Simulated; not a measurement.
AlP: geometry relaxation

- system: AlP (4 atoms in the cell)
- method: DFT PBEsol, scalar-relativistic, plane waves, PAW, no spin polarisation

The structure derives from a Materials Project entry. It belongs to a series of runs on one base structure; here: relaxed at 5 GPa. Figures and captions count atoms from 1; the log counts them from 0 in places.

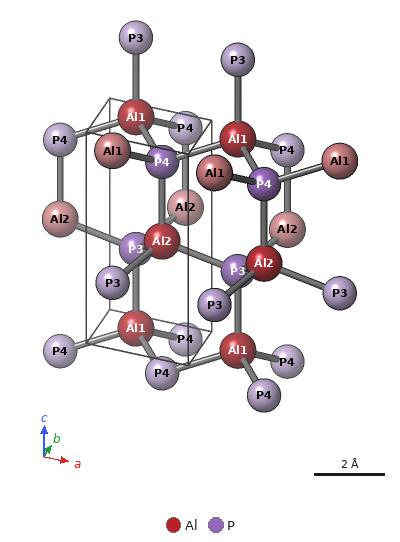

The starting structure (ball-and-stick view of the cell of the calculation, repeated 2 × 1 × 1, seen slightly off an axis; neighbours outside the cell are drawn fainter; atoms are numbered from 1 in the order of the input). Near neighbours in the crystal (not all of them lie inside the picture): Al has 4 P at 2.37 to 2.38 Å; P has 4 Al at 2.37 to 2.38 Å.

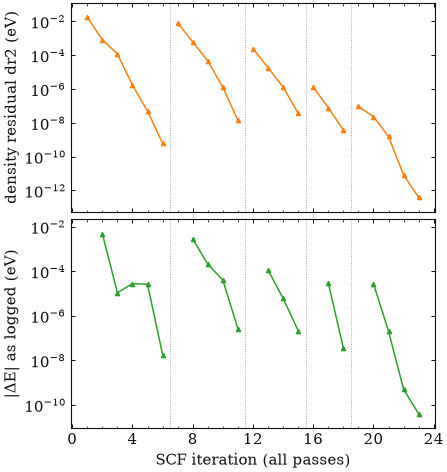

Convergence of the self-consistent field: density residual dr2 and size of the energy change against the SCF iteration. The dotted lines part the SCF passes of the relaxation: geometry steps, rejected trials and re-solves on a re-selected basis. The 5 passes take 3 to 6 iterations each, 23 in all.

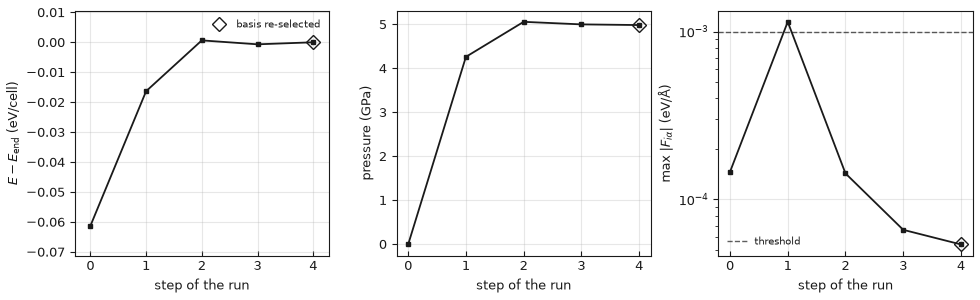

Progress of the relaxation, step by step (the first geometry is step 0 here and step 1 in the log).

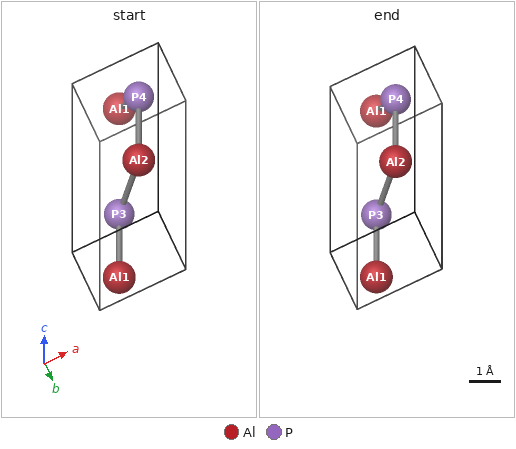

Before (left) and after (right) the relaxation, at one scale (ball-and-stick view of the cell of the calculation, seen at an oblique angle). The energy rises by 60.6 meV per cell of the calculation in 3 geometry steps. With the target pressure of 5 GPa, the enthalpy E + pV changes by −68.1 meV per cell of the calculation. The largest force component goes from 0.00015 to under 0.0001 eV/Å. The pressure goes from −0.01 to 4.98 GPa. The atoms keep their places relative to the cell (all moves are under 0.005 Å). The volume changes by −5.0 %, with a = b 3.861 → 3.794 Å (−1.7 %), c 6.339 → 6.234 Å (−1.7 %). Distances before and after: Al1–P3 2.376 → 2.335 Å, Al1–P4 2.366 → 2.326 Å. The space group stays P6_3mc (No. 186). A last SCF at the same geometry on a re-selected plane-wave basis shifts the energy by +0.7 meV per cell of the calculation. (Atoms are counted from 1 in the order of the input.)

The input that produced these results follows, with the program's output.

### The input
```yaml
crystal:
  lattice:
    - [3.8613468225, 0.0, 0.0]
    - [-1.9306734113, 3.3440244411, 0.0]
    - [0.0, 0.0, 6.338978909]
  atoms:
    - { symbol: Al, position: [0.3333333333, 0.6666666667, 8.38517e-05] }
    - { symbol: Al, position: [0.6666666667, 0.3333333333, 0.5000838517] }
    - { symbol: P, position: [0.3333333333, 0.6666666667, 0.3749161483] }
    - { symbol: P, position: [0.6666666667, 0.3333333333, 0.8749161483] }
basis:
  ecutwfc: 420
kpoints:
  mp_grid: { grid: [12, 12, 4] }
hamiltonian:
  xc: pbesol
scf:
  occupations: { method: fixed }
output:
  forces: true
  stress: true
  eigenvalues: true
relax:
  adjacent_minimum: "off"
  f_tol: 0.001
  max_steps: 60
  cell: { stress_tol: 0.02, p_target: 5.0 }
```

Launched with:
```bash
dft run input.yaml --threads 1 --pin off --max-ram 3072MiB --backend cpu --events-out ev --progress --plain --runs-dir out
```

### Log
```
Engine: dft, x86_64-unknown-linux-gnu
Pseudopotentials: kind: paw
Pseudopotential: Al, paw, valence charge 3, recommended cutoff 420 eV (normal), Al.paw
Pseudopotential: P, paw, valence charge 5, recommended cutoff 420 eV (normal), P.paw
Functional definition: PBEsol
  exchange = pbesol_x
  correlation = pbesol_c
Crystal: 4 atoms, lattice volume = 81.852 Å³
Basis set: ecut = 420 eV, 1617 PW (Γ), exchange–correlation on 54×54×90 points (8 copies of the dense FFT grid, shifted against one another)
Bands: 12, of which v1, the nominal top of the filled ones, is band 8 counted from 1 (7 counted from 0)
Symmetry: 12 space group operations
Space group: P63mc (ITA 186), of the structure as read, at distance tolerance 4.3e-5 Å
k-points: 57 of 576 (time reversal used)
Non-local potential: Al, projectors of the file, l = 0: 2, l = 1: 2, l = 2: 1
Non-local potential: P, projectors of the file, l = 0: 2, l = 1: 2, l = 2: 2
PAW form: soft (Blöchl's): semilocal exchange-correlation on the pseudo side does not see the compensation charge
PAW frozen core: Al, regenerated for the run's functional, and the local potential with it (the file was generated under x = pbe(κ = 0.804, μ = 0.2195149727645171), c = pbe(β = 0.06672455060314922))
PAW frozen core: P, regenerated for the run's functional, and the local potential with it (the file was generated under x = pbe(κ = 0.804, μ = 0.2195149727645171), c = pbe(β = 0.06672455060314922))
PAW one-centre angular grid: Al, 110 points (default); XC on 64 Gauss nodes
PAW one-centre angular grid: P, 110 points (default); XC on 64 Gauss nodes
Initial density: superposition of atomic densities (neutral atoms: chi_scale 0, normalization atom), corrected by the library's trained network
Initial wavefunctions: pseudopotential atomic-orbital guess
Functional: x = pbesol(κ = 0.804, μ = 0.12345679012345678), c = pbesol(β = 0.046)
SCF iter   1: F=—  HF=-2531.464124 eV  |F-HF|=—  |Δ(HF+E_count)|=         —  Δρ=3.43e-3  dr2=1.72e-2  ethr=1.77e-3  ⟨swp⟩=5.6  Hψ=4348  notcnv=0  defer=98
preconditioner: auto → none  [insulator: Δε(μ)=1.773 eV  Ē_g=8.373 eV  n_scr=10 (ndim 8)  ℏωp=16.4 eV  f_vac=0.000  ε∞_Penn≈4.8]
SCF iter   2: F=—  HF=-2531.459325 eV  |F-HF|=—  |Δ(HF+E_count)|=   4.80e-3  Δρ=1.00e-3  dr2=8.09e-4  ethr=1.07e-4  ⟨swp⟩=2.8  Hψ=1698  notcnv=0  defer=111
SCF iter   3: F=—  HF=-2531.459315 eV  |F-HF|=—  |Δ(HF+E_count)|=   1.07e-5  Δρ=3.94e-4  dr2=1.18e-4  ethr=5.05e-6  ⟨swp⟩=2.5  Hψ=1098  notcnv=0  defer=113
SCF iter   4: F=—  HF=-2531.459342 eV  |F-HF|=—  |Δ(HF+E_count)|=   2.77e-5  Δρ=5.77e-5  dr2=1.69e-6  ethr=7.39e-7  ⟨swp⟩=2.2  Hψ=1144  notcnv=0  defer=102
SCF iter   5: F=—  HF=-2531.459317 eV  |F-HF|=—  |Δ(HF+E_count)|=   2.57e-5  Δρ=6.13e-6  dr2=4.98e-8  ethr=1.06e-8  ⟨swp⟩=2.5  Hψ=1139  notcnv=0  defer=97
SCF iter   6: F=-2531.459317 eV  HF=-2531.459317 eV  |F-HF|=2.76e-10  |Δ(HF+E_count)|=   1.81e-8  Δρ=7.76e-7  dr2=6.06e-10  ethr=3.11e-10  ⟨swp⟩=7.7  Hψ=5166  notcnv=0
SCF 1 converged in 6 iterations: F = -2531.459317 eV  dr2 = 6.06e-10
  greatest PAW one-centre occupation: 0.778 electrons in one spin orbital (limit 2), on the P atom at site 2 (counted from 0), in its partial waves of l = 0
relax step   1: F+E_penalty+E_count = -2531.45931655 eV  Δ(F+E_penalty+E_count) = +0.000e0 eV  max|allowed force component| = 1.455e-4 eV/Å  Δτ_max = 0.0000 Å  P = -0.007 GPa  Ω = 81.852 Å³  (6 SCF iters, dr2 threshold 1.00e-7 eV, accepted)
Crystal: 4 atoms, lattice volume = 78.274 Å³
Basis set: ecut = 420 eV, 1521 PW (Γ), exchange–correlation on 54×54×90 points (8 copies of the dense FFT grid, shifted against one another)
Initial density: handed on by an earlier stage of this run
Initial wavefunctions: those handed on with the density
iter 1 solved again at ethr=4.93e-5 eV; its pass at ethr=3.10e-3 eV (dr2=7.89e-3 eV) is discarded
SCF iter   1: F=—  HF=-2531.417402 eV  |F-HF|=—  |Δ(HF+E_count)|=         —  Δρ=2.49e-3  dr2=7.94e-3  ethr=4.93e-5  ⟨swp⟩=1.9  Hψ=4580  notcnv=0  defer=107
preconditioner: auto → none  [insulator: Δε(μ)=1.814 eV  Ē_g=8.586 eV  n_scr=10 (ndim 8)  ℏωp=16.8 eV  f_vac=0.000  ε∞_Penn≈4.8]
SCF iter   2: F=—  HF=-2531.414589 eV  |F-HF|=—  |Δ(HF+E_count)|=   2.81e-3  Δρ=8.39e-4  dr2=5.99e-4  ethr=4.93e-5  ⟨swp⟩=2.8  Hψ=1222  notcnv=0  defer=113
SCF iter   3: F=—  HF=-2531.414383 eV  |F-HF|=—  |Δ(HF+E_count)|=   2.06e-4  Δρ=2.18e-4  dr2=4.54e-5  ethr=3.75e-6  ⟨swp⟩=2.9  Hψ=1163  notcnv=0  defer=112
SCF iter   4: F=—  HF=-2531.414343 eV  |F-HF|=—  |Δ(HF+E_count)|=   3.99e-5  Δρ=4.72e-5  dr2=1.26e-6  ethr=2.84e-7  ⟨swp⟩=2.7  Hψ=1209  notcnv=0  defer=98
SCF iter   5: F=-2531.414343 eV  HF=-2531.414343 eV  |F-HF|=4.11e-9  |Δ(HF+E_count)|=   2.61e-7  Δρ=3.51e-6  dr2=1.38e-8  ethr=2.50e-9  ⟨swp⟩=10.3  Hψ=5197  notcnv=0
SCF 2 converged in 5 iterations: F = -2531.414343 eV  dr2 = 1.38e-8
  greatest PAW one-centre occupation: 0.779 electrons in one spin orbital (limit 2), on the P atom at site 3 (counted from 0), in its partial waves of l = 0
relax step   2: F+E_penalty+E_count = -2531.41434302 eV  Δ(F+E_penalty+E_count) = +4.497e-2 eV  max|allowed force component| = 1.142e-3 eV/Å  Δτ_max = 0.0006 Å  P = +4.261 GPa  Ω = 78.274 Å³  energy of the carried Pulay correction = +7.550e-4 eV  (5 SCF iters, dr2 threshold 4.00e-7 eV, accepted)
Crystal: 4 atoms, lattice volume = 77.685 Å³
iter 1 solved again at ethr=1.55e-6 eV; its pass at ethr=3.10e-3 eV (dr2=2.49e-4 eV) is discarded
SCF iter   1: F=—  HF=-2531.397484 eV  |F-HF|=—  |Δ(HF+E_count)|=         —  Δρ=4.37e-4  dr2=2.43e-4  ethr=1.55e-6  ⟨swp⟩=2.8  Hψ=4286  notcnv=0  defer=112
preconditioner: auto → none  [insulator: Δε(μ)=1.777 eV  Ē_g=8.599 eV  n_scr=10 (ndim 8)  ℏωp=16.9 eV  f_vac=0.000  ε∞_Penn≈4.8]
SCF iter   2: F=—  HF=-2531.397371 eV  |F-HF|=—  |Δ(HF+E_count)|=   1.13e-4  Δρ=1.45e-4  dr2=1.82e-5  ethr=1.52e-6  ⟨swp⟩=2.7  Hψ=1189  notcnv=0  defer=113
SCF iter   3: F=—  HF=-2531.397365 eV  |F-HF|=—  |Δ(HF+E_count)|=   6.00e-6  Δρ=3.77e-5  dr2=1.31e-6  ethr=1.14e-7  ⟨swp⟩=2.0  Hψ=1037  notcnv=0  defer=113
SCF iter   4: F=-2531.397365 eV  HF=-2531.397365 eV  |F-HF|=7.00e-9  |Δ(HF+E_count)|=   2.14e-7  Δρ=8.09e-6  dr2=3.66e-8  ethr=2.50e-9  ⟨swp⟩=10.1  Hψ=5241  notcnv=0
SCF 3 converged in 4 iterations: F = -2531.397365 eV  dr2 = 3.66e-8
relax step   3: F+E_penalty+E_count = -2531.39736461 eV  Δ(F+E_penalty+E_count) = +1.698e-2 eV  max|allowed force component| = 1.433e-4 eV/Å  Δτ_max = 0.0004 Å  P = +5.058 GPa  Ω = 77.685 Å³  energy of the carried Pulay correction = +8.825e-4 eV  (4 SCF iters, dr2 threshold 4.00e-7 eV, accepted)
Crystal: 4 atoms, lattice volume = 77.727 Å³
iter 1 solved again at ethr=8.43e-9 eV; its pass at ethr=3.10e-3 eV (dr2=1.35e-6 eV) is discarded
SCF iter   1: F=—  HF=-2531.398709 eV  |F-HF|=—  |Δ(HF+E_count)|=         —  Δρ=3.28e-5  dr2=1.29e-6  ethr=8.43e-9  ⟨swp⟩=2.5  Hψ=4101  notcnv=0  defer=1
preconditioner: auto → none  [insulator: Δε(μ)=1.771 eV  Ē_g=8.594 eV  n_scr=10 (ndim 8)  ℏωp=16.8 eV  f_vac=0.000  ε∞_Penn≈4.8]
SCF iter   2: F=—  HF=-2531.398680 eV  |F-HF|=—  |Δ(HF+E_count)|=   2.93e-5  Δρ=9.52e-6  dr2=7.89e-8  ethr=8.08e-9  ⟨swp⟩=2.6  Hψ=1176  notcnv=0  defer=1
SCF iter   3: F=-2531.398680 eV  HF=-2531.398680 eV  |F-HF|=2.35e-9  |Δ(HF+E_count)|=   3.55e-8  Δρ=2.11e-6  dr2=3.82e-9  ethr=5.39e-11  ⟨swp⟩=7.4  Hψ=4522  notcnv=0
SCF 4 converged in 3 iterations: F = -2531.398680 eV  dr2 = 3.82e-9
  greatest PAW one-centre occupation: 0.779 electrons in one spin orbital (limit 2), on the P atom at site 2 (counted from 0), in its partial waves of l = 0
relax step   4: F+E_penalty+E_count = -2531.39867975 eV  Δ(F+E_penalty+E_count) = -1.315e-3 eV  max|allowed force component| = 6.587e-5 eV/Å  Δτ_max = 0.0000 Å  P = +4.999 GPa  Ω = 77.727 Å³  energy of the carried Pulay correction = +8.733e-4 eV  (3 SCF iters, dr2 threshold 8.62e-9 eV, accepted)
Initial wavefunctions: pseudopotential atomic-orbital guess (no wavefunctions were taken with the density)
iter 1 solved again at ethr=1.79e-8 eV; its pass at ethr=3.10e-3 eV (dr2=2.86e-6 eV) is discarded
SCF iter   1: F=—  HF=-2531.398029 eV  |F-HF|=—  |Δ(HF+E_count)|=         —  Δρ=3.51e-5  dr2=9.23e-8  ethr=1.79e-8  ⟨swp⟩=4.7  Hψ=6858  notcnv=0  defer=112
SCF iter   2: F=—  HF=-2531.398002 eV  |F-HF|=—  |Δ(HF+E_count)|=   2.76e-5  Δρ=1.78e-5  dr2=2.32e-8  ethr=5.77e-10  ⟨swp⟩=2.3  Hψ=1127  notcnv=0  defer=104
SCF iter   3: F=—  HF=-2531.398002 eV  |F-HF|=—  |Δ(HF+E_count)|=   2.00e-7  Δρ=1.64e-6  dr2=1.57e-9  ethr=1.45e-10  ⟨swp⟩=2.0  Hψ=1141  notcnv=0  defer=102
SCF iter   4: F=—  HF=-2531.398002 eV  |F-HF|=—  |Δ(HF+E_count)|=  4.98e-10  Δρ=2.43e-7  dr2=8.26e-12  ethr=9.83e-12  ⟨swp⟩=2.3  Hψ=1165  notcnv=0  defer=102
SCF iter   5: F=-2531.398002 eV  HF=-2531.398002 eV  |F-HF|=4.55e-13  |Δ(HF+E_count)|=  3.91e-11  Δρ=3.73e-8  dr2=3.88e-13  ethr=1.00e-12  ⟨swp⟩=11.3  Hψ=5363  notcnv=0
SCF 5 converged in 5 iterations: F = -2531.398002 eV  dr2 = 3.88e-13
relax step   5: F+E_penalty+E_count = -2531.39800204 eV  Δ(F+E_penalty+E_count) = +6.777e-4 eV  max|allowed force component| = 5.364e-5 eV/Å  Δτ_max = 0.0000 Å  P = +4.984 GPa  Ω = 77.727 Å³  stress off target by 1.63e-2 GPa  SCF on the basis re-selected at this cell (its energy is not comparable with the rows above)  (5 SCF iters)
basis re-selected at this cell: Δ(F+E_penalty+E_count) = +6.777e-4 eV, ΔP = -0.015 GPa vs the last step (what re-selecting the basis moved, of the pressure what is left beyond the Pulay correction that the steps carried, after the strain that the cell walked since its last selection, with what the two solves' SCF thresholds leave and, on support functions, any second-order correction that the steps lacked; it is no measure of the basis error at this ecutwfc). This SCF's stress stands 1.63e-2 GPa from its target on what of the cell is left free (relax.cell.stress_tol is 2.00e-2 GPa) and its largest allowed force component is 5.36e-5 eV/Å (relax.f_tol is 1.00e-3 eV/Å): within both
SCF converged after 5 iterations
Free energy (F): -2531.398002 eV
Harris-Foulkes:  -2531.398002 eV  (|F-HF|=4.55e-13)
Internal energy: -2531.398002 eV  (E = F + TS)
E sigma→0 (E₀):  -2531.398002 eV
Fermi energy:    5.558142 eV
--- Per-component energies (eV) ---
  E_band       = 13.881174
  E_kinetic    = 190.455093
  E_local      = -158.567694  (includes V_loc(G=0)·N_el)
  E_nonlocal   = 90.745071
  E_hartree    = 48.095224
  E_xc         = -202.441685
  E_vxc        = -181.747559  (∫ρ·V_xc dr)
  E_paw        = -2018.527115  (= ΣΔE_a)
  E_vpaw       = -23.194182  (= ΣTr[D̂ρ^β])
  E_aug_tail   = 0.000001  (compensation charges beyond the density's cutoff)
  E_ewald      = -481.287368
  E_core_change = 0.130470  (= ΣΔE_core)
  E_smearing   = -0.000000  (= −TS)
  E_closure    = 0.000000  (closes the sum)
  Σ components = -2531.398002   (vs F -2531.398002, Δ=0.00e0)
--- Forces (eV/Å), atoms counted from 1 ---
  atom   1  Al    -0.00000000     0.00000000    -0.00005420
  atom   2  Al     0.00000000    -0.00000000    -0.00005420
  atom   3  P     -0.00000000     0.00000000     0.00005309
  atom   4  P      0.00000000    -0.00000000     0.00005309
  max |Σ_I F_I| component: 2.22e-6 eV/Å
--- Stress (GPa, compression-positive) ---
        4.983685       0.000000       0.000000
       -0.000000       4.983685      -0.000000
        0.000000      -0.000000       4.984735
  P = ⅓ Tr σ = 4.9840 GPa (49.840 kbar)
--- Band table (eV; the first three rows and the last of 57) ---
  k-point 0: bands = ["-6.3623", "-4.5490", "-0.3644", "4.5811", "4.5811", "5.4234", "5.5581", "5.5581", "8.0554", "9.1426", "9.7830", "9.7830"]
  k-point 1: bands = ["-6.1796", "-4.9581", "0.3986", "4.1591", "4.7017", "4.7017", "5.3876", "5.3876", "8.2759", "9.6881", "9.8803", "9.8803"]
  k-point 2: bands = ["-5.6627", "-5.6627", "2.1269", "2.1269", "5.0203", "5.0203", "5.0203", "5.0203", "8.8976", "8.8976", "10.2857", "10.2857"]
  k-point 56: bands = ["-3.9686", "-3.9686", "0.0901", "0.0901", "1.8349", "1.8349", "4.2538", "4.2538", "8.6222", "8.6222", "10.1386", "10.1386"]
--- Relaxed structure (4 steps of the walk, 4 accepted, 1 SCFs on fresh bases) ---
  F+E_penalty+E_count = -2531.39800204 eV   max|allowed force component| = 5.364e-5 eV/Å   (the final SCF, on the basis selected at the relaxed cell)
  cell:  # Å, volume = 77.7273 Å³
    - [3.7944238344738674, 2.8367133863492346e-11, 5.709291120714602e-35]
    - [-1.8972119172615005, 3.2860674333653455, 4.6589265917307035e-34]
    - [-1.4996249820813834e-33, 9.372656138008645e-34, 6.233776569999005]
  atoms:
    - { symbol: Al, position: [0.3333333333333333, 0.6666666666666666, 0.0002215664875940937] }
    - { symbol: Al, position: [0.6666666666666666, 0.3333333333333333, 0.5002215664875941] }
    - { symbol: P, position: [0.3333333333333333, 0.6666666666666666, 0.37477843351240586] }
    - { symbol: P, position: [0.6666666666666666, 0.3333333333333333, 0.8747784335124057] }
```

### Trajectory as extended XYZ (Å, eV, eV/Å), 5 frames, from step=1 to step=5
```
4
Lattice="3.8613 0.0000 0.0000 -1.9307 3.3440 0.0000 0.0000 0.0000 6.3390" Properties=species:S:1:pos:R:3:forces:R:3 step=1 energy=-2531.45932 pressure_GPa=-0.01
Al    0.0000    2.2294    0.0005    0.0000   0.0000  -0.0001
Al    1.9307    1.1147    3.1700    0.0000   0.0000  -0.0001
P     0.0000    2.2294    2.3766    0.0000   0.0000   0.0001
P     1.9307    1.1147    5.5461    0.0000   0.0000   0.0001
4
Lattice="3.8040 0.0000 0.0000 -1.9020 3.2943 0.0000 0.0000 0.0000 6.2461" Properties=species:S:1:pos:R:3:forces:R:3 step=2 energy=-2531.41434 pressure_GPa=4.26
Al    0.0000    2.1962    0.0011    0.0000   0.0000  -0.0012
Al    1.9020    1.0981    3.1241    0.0000   0.0000  -0.0012
P     0.0000    2.1962    2.3412    0.0000   0.0000   0.0011
P     1.9020    1.0981    5.4643    0.0000   0.0000   0.0011
4
Lattice="3.7937 0.0000 0.0000 -1.8968 3.2854 0.0000 0.0000 0.0000 6.2328" Properties=species:S:1:pos:R:3:forces:R:3 step=3 energy=-2531.39736 pressure_GPa=5.06
Al    0.0000    2.1903    0.0014    0.0000   0.0000  -0.0001
Al    1.8968    1.0951    3.1178    0.0000   0.0000  -0.0001
P     0.0000    2.1903    2.3359    0.0000   0.0000   0.0001
P     1.8968    1.0951    5.4523    0.0000   0.0000   0.0001
4
Lattice="3.7944 0.0000 0.0000 -1.8972 3.2861 0.0000 0.0000 0.0000 6.2338" Properties=species:S:1:pos:R:3:forces:R:3 step=4 energy=-2531.39868 pressure_GPa=5.00
Al    0.0000    2.1907    0.0014    0.0000   0.0000  -0.0001
Al    1.8972    1.0954    3.1183    0.0000   0.0000  -0.0001
P     0.0000    2.1907    2.3363    0.0000   0.0000   0.0001
P     1.8972    1.0954    5.4532    0.0000   0.0000   0.0001
4
Lattice="3.7944 0.0000 0.0000 -1.8972 3.2861 0.0000 0.0000 0.0000 6.2338" Properties=species:S:1:pos:R:3:forces:R:3 step=5 energy=-2531.39800 pressure_GPa=4.98
Al    0.0000    2.1907    0.0014    0.0000   0.0000  -0.0001
Al    1.8972    1.0954    3.1183    0.0000   0.0000  -0.0001
P     0.0000    2.1907    2.3363    0.0000   0.0000   0.0001
P     1.8972    1.0954    5.4532    0.0000   0.0000   0.0001
```

### Key numbers

```csv
quantity,value
outcome,converged
space group (tolerance 0.01 Å),P6₃mc (186)
electrons treated,16
free energy,−2531.3980 eV
Fermi energy,5.558 eV
gap on the k-point mesh,1.77 eV
pressure,4.98 GPa
final volume,77.73 Å³
largest force (length of the vector) at the end,under 0.001 eV/Å
final cell,"a = 3.794 Å, b = 3.794 Å, c = 6.234 Å, α = 90.00°, β = 90.00°, γ = 120.00°"
hardware,"1 thread of AMD EPYC (Zen 3), 32 GiB of memory available, shared host"
wall time,23 s
peak memory,0.44 GiB
```
